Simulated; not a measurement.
Cell and atoms:

```xyz
12
Lattice="4.0547 0.0000 0.0000 -2.0274 3.5115 0.0000 0.0000 0.0000 19.9030" Properties=species:S:1:pos:R:3 pbc="T T T"
In    0.0000    2.3410    3.3123
Ga    2.0274    1.1705    6.6300
P     2.0274    1.1705    4.2544
P     0.0000    2.3410    0.7306
In    0.0000    0.0000    9.9466
Ga    0.0000    2.3410   13.2643
P     0.0000    2.3410   10.8888
P     0.0000    0.0000    7.3650
In    2.0274    1.1705   16.5809
Ga    0.0000    0.0000   19.8987
P     0.0000    0.0000   17.5231
P     2.0274    1.1705   13.9993
```

Characterise the structure given above.

Answer. The material is InGaP₂. Space group R3m (No. 160), lattice rhombohedral (trigonal R). In the cell are 3 In, 3 Ga, 6 P, which makes 3 formula units. Each In atom has four P in a tetrahedral arrangement at 2.52 to 2.58 Å around it. The coordination shell of Ga holds four P in a tetrahedral arrangement at 2.38 to 2.45 Å. P takes two kinds of site: 3a with three In and one Ga in a distorted tetrahedral arrangement (2.52 Å to In, 2.38 Å to Ga); 3a with three Ga and one In in a tetrahedral arrangement (2.45 Å to Ga, 2.58 Å to In). The bonds build a three-dimensional framework.

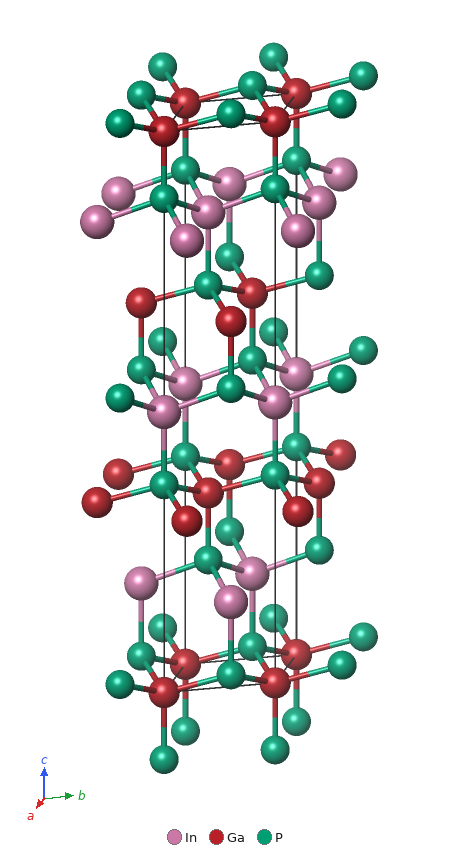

Crystal structure, ball-and-stick style, seen slightly off an axis. Lines trace the edges of the conventional unit cell. Every bond is drawn to its end, so some atoms lie outside the box.

Origin of the cell: a structure listed in the Materials Project. Earlier steps of the study, as a rule a relaxation of our own, may have changed the cell and positions, so they can lie some per cent off the listed ones. An electronic-structure calculation with the program was run on it.

At this level of theory the run's own cell isn't at rest (stretched, at -4 GPa), so its distances can differ from those at equilibrium, the more so the softer the solid.

A run of the LDA single point behind this (4 atoms in its input) needed 2.9 s (wall time) on 2 threads of Arm Neoverse V2, with a peak memory of 0.34 GiB. The command was `dft run input.yaml --threads 2 --pin off --max-ram 6144MiB --backend cpu --events-out ev --progress --plain --runs-dir out`. The host was shared, and the program was a development build.
